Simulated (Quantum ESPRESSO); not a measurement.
**Energy of ZrC along an even scaling of the cell**

System: ZrC (P6₃/mmc, 4 atoms in the cell).
Method: Kohn-Sham DFT of a periodic cell, PBE, SSSP 1.3 efficiency PBE, no spin polarisation (Quantum ESPRESSO 7.5).

The 7 runs differ only in the geometry, by an even scaling of the cell at fixed fractional positions. The structure derives from a Materials Project entry.

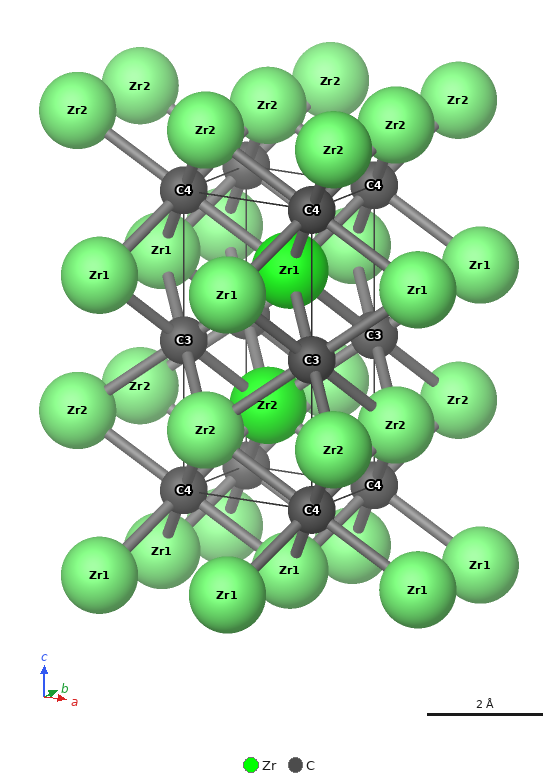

Figure 1. The structure of run 4 (ball-and-stick view of the cell of the calculation, seen slightly off an axis; neighbours outside the cell are drawn fainter; atoms are numbered from 1 in the order of the input). An atom can appear more than once, as a periodic image.

## Input file of run 4
```
&CONTROL
  calculation = 'scf'
  prefix = 'pwscf'
  outdir = './tmp'
  pseudo_dir = './pseudo'
  tprnfor = .true.
  tstress = .true.
  disk_io = 'low'
/
&SYSTEM
  ibrav = 0
  nat = 4
  ntyp = 2
  ecutwfc = 55
  ecutrho = 440
  nbnd = 24
  occupations = 'smearing'
  smearing = 'fd'
  degauss = 0.00367493
/
&ELECTRONS
  conv_thr = 8d-10
  electron_maxstep = 120
  mixing_beta = 0.5
/
ATOMIC_SPECIES
Zr    91.2240 Zr_pbe_v1.uspp.F.UPF
C     12.0110 C.pbe-n-kjpaw_psl.1.0.0.UPF
CELL_PARAMETERS angstrom
   3.3914762718    0.0000000000    0.0000000000
  -1.6957381359    2.9371046077    0.0000000000
   0.0000000000    0.0000000000    5.2900530000
ATOMIC_POSITIONS crystal
Zr     0.6666666667    0.3333333333    0.7500000000
Zr     0.3333333333    0.6666666667    0.2500000000
C      0.0000000000    0.0000000000    0.5000000000
C      0.0000000000    0.0000000000    0.0000000000
K_POINTS automatic
9 9 5 0 0 0
```

## File pp_density.in of run 4
```
&INPUTPP
  prefix = 'pwscf'
  outdir = './tmp'
  filplot = 'density.dat'
  plot_num = 0
/
&PLOT
  nfile = 1
  filepp(1) = 'density.dat'
  iflag = 3
  output_format = 6
  fileout = 'density.cube'
/
```

## File pp_potential.in of run 4
```
&INPUTPP
  prefix = 'pwscf'
  outdir = './tmp'
  filplot = 'potential.dat'
  plot_num = 11
/
&PLOT
  nfile = 1
  filepp(1) = 'potential.dat'
  iflag = 3
  output_format = 6
  fileout = 'potential.cube'
/
```

Command:
```bash
OMP_NUM_THREADS=1 pw.x -in pw.in > pw.out
OMP_NUM_THREADS=1 pp.x -in pp_density.in > pp_density.out
OMP_NUM_THREADS=1 pp.x -in pp_potential.in > pp_potential.out
```

Run 2 has the same physical settings and fractional positions; its lattice vectors (Å) are:
```
   3.345640    0.000000    0.000000
  -1.672820    2.897409    0.000000
   0.000000    0.000000    5.218557
```

## Results, with one run withheld

```csv
run,volume per atom (Å³),"free energy per atom, from the lowest run given (meV)",pressure (GPa)
1,12.383,23.33,12.35
2,12.647,?,?
3,12.910,0.00,2.03
4,13.174,0.22,−2.38
5,13.437,7.34,−6.36
6,13.701,20.69,−9.95
7,13.964,39.63,−13.18
```

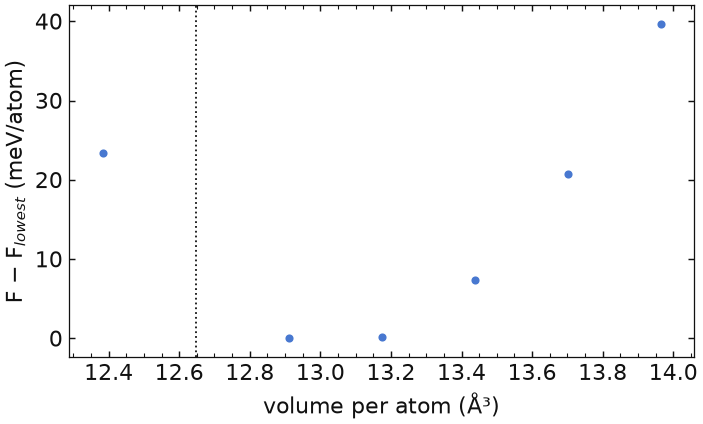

Figure 2. Free energy per atom of the runs given; the dotted line marks run 2.

Fit the runs given and predict run 2.

A cubic polynomial in V^(−2/3) (the Birch–Murnaghan form), fitted to the 6 runs given, misses them by at most 0.01 meV per atom. With x = V^(−2/3) − 0.17864 Å⁻², it reads F = 1.4814 − 2368.1 x + 6.1356e+05 x² + 1.433e+05 x³ (meV per atom). At run 2 it gives 7.41 meV per atom, and the run itself gives 7.43. The slope of the fit gives a pressure −dF/dV of 6.99 GPa there, and the run prints 6.93 GPa. The two needn't agree exactly: the fit is approximate, and the printed stress is taken on a finite basis. The fit has its minimum at 13.033 Å³ per atom, where V d²F/dV² gives 219 GPa. Cell shape and fractional positions are held, so this is the stiffness under even scaling; the relaxed bulk modulus wasn't computed.

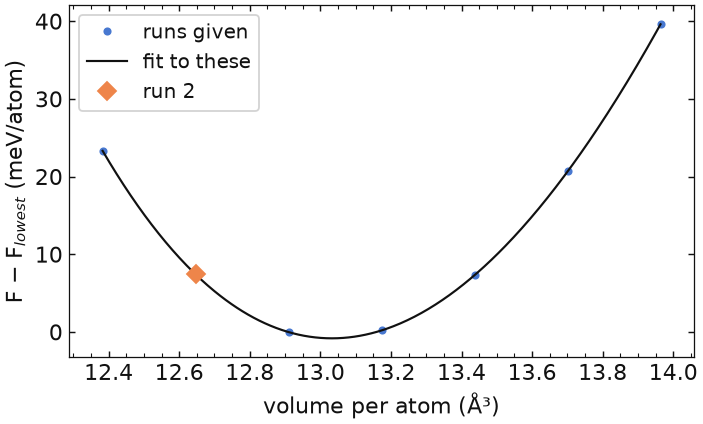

Figure 3. The fit and the withheld run.

## Some lines of the output (run 2)
```
[...]
     total energy              =    -234.89203124 Ry
     total energy              =    -235.29326622 Ry
     total energy              =    -235.38395691 Ry
     total energy              =    -235.39246055 Ry
     total energy              =    -235.39392244 Ry
     total energy              =    -235.39398447 Ry
     total energy              =    -235.39398712 Ry
     total energy              =    -235.39398732 Ry
     total energy              =    -235.39398735 Ry
     the Fermi energy is    15.7569 ev
!    total energy              =    -235.39398735 Ry
     The total energy is F=E-TS. E is the sum of the following terms:
     Computing stress (Cartesian axis) and pressure
          total   stress  (Ry/bohr**3)                   (kbar)     P=       69.26
```

Notes on the run: negative rho.

Run times: 7 timed runs behind this (PBE single point; inputs of 4 atoms) needed 29 to 36 s of wall time each (median 34 s), on one thread of Intel Xeon Platinum 8488C (Sapphire Rapids). The hosts were shared with other jobs.
